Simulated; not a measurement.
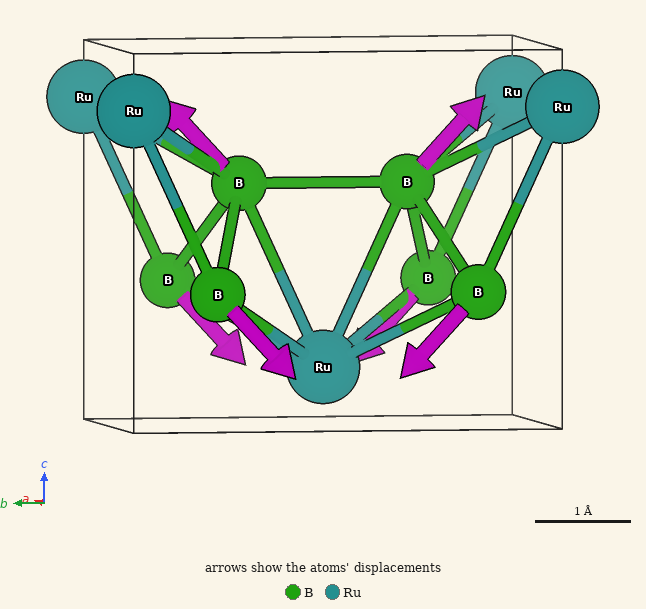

One vibrational mode of crystalline B2Ru at the zone centre. The purple arrows give the relative displacements of the atoms. Style: ball-and-stick. Shown: the cell of the calculation, from a free direction.

Method: DFT LDA, scalar-relativistic, plane waves, PAW. Settings: plane-wave cutoff 420 eV; k-point mesh 12 × 8 × 10; occupations fermi dirac; smearing width 0.15 eV; no spin polarisation.

The frequencies depend somewhat on the k-mesh and the smearing.

**Describe the mode and give its frequency.**

This is the A_g mode at 712 cm⁻¹, optical level 14 of 15, counted from below, Raman-active by symmetry. The Ru atoms hardly move; atoms of one kind move against one another, with no net shift of their sublattice.

Cost: the LDA phonon run behind this needed 2.1 min (wall time) on 2 threads of Intel Xeon Platinum 8259CL (Skylake/Cascade Lake), with a peak memory of 1.6 GiB. The host was shared, so the time is rough. The program was a development build.
